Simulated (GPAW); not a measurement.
System: Co₃Mo (space group Pm-3m).

Method: PAW DFT in plane waves, on a grid or in atomic orbitals, collinear spins; energies at scaled volumes of the given cell, shape and fractions fixed, counted from the fit's minimum, third-order Birch-Murnaghan fit (GPAW 26.7.0). All runs: collinear spin.

occupations Fermi–Dirac; smearing width 0.05 eV; wave cutoff 600 eV.

Settings that differ: PBEsol: k mesh 8×8×8, potentials PAW-data-sets-made-by gpaw-setup-for-the-functional; LDA: k mesh 6×6×6, potentials GPAW-PAW-data-sets-(gpaw-data-1.2.1).

What does the calculation give for the pressure against volume, with one curve for each functional? The cases: PBEsol; LDA.

The fitted equilibrium volumes, smallest first, are LDA 10.846, PBEsol 11.160 Å³/atom. The fitted bulk moduli, smallest first, are PBEsol 287.5, LDA 313.2 GPa. For PBEsol, the pressure falls from 14.54 GPa at volume 10.63 Å³/atom to −18.39 GPa at 11.98 Å³/atom, and changes sign near 11.12 Å³/atom. For LDA, the pressure falls from 5.63 GPa at volume 10.63 Å³/atom to −25.77 GPa at 11.98 Å³/atom, and changes sign near 10.81 Å³/atom.

PBEsol:
```json
{"volume (Å³/atom)": "10.63", "pressure (GPa)": "14.54"}
{"volume (Å³/atom)": "10.85", "pressure (GPa)": "7.35"}
{"volume (Å³/atom)": "11.08", "pressure (GPa)": "0.98"}
{"volume (Å³/atom)": "11.30", "pressure (GPa)": "-4.73"}
{"volume (Å³/atom)": "11.53", "pressure (GPa)": "-9.82"}
{"volume (Å³/atom)": "11.76", "pressure (GPa)": "-14.35"}
{"volume (Å³/atom)": "11.98", "pressure (GPa)": "-18.39"}
```

LDA:
```json
{"volume (Å³/atom)": "10.63", "pressure (GPa)": "5.63"}
{"volume (Å³/atom)": "10.85", "pressure (GPa)": "-1.26"}
{"volume (Å³/atom)": "11.08", "pressure (GPa)": "-7.38"}
{"volume (Å³/atom)": "11.30", "pressure (GPa)": "-12.83"}
{"volume (Å³/atom)": "11.53", "pressure (GPa)": "-17.68"}
{"volume (Å³/atom)": "11.76", "pressure (GPa)": "-21.98"}
{"volume (Å³/atom)": "11.98", "pressure (GPa)": "-25.77"}
```

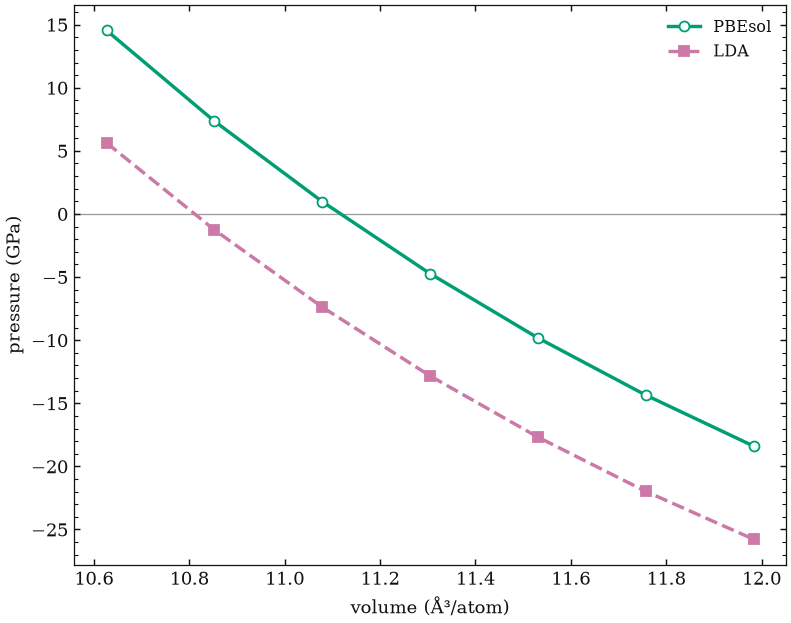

Wall times with 4 atoms in the input: LDA equation of state, 11 min; PBEsol equation of state, 16 min. They ran on one thread of Arm Neoverse V1. Each time covers all that its run computed. The hosts were shared, so the times are rough.
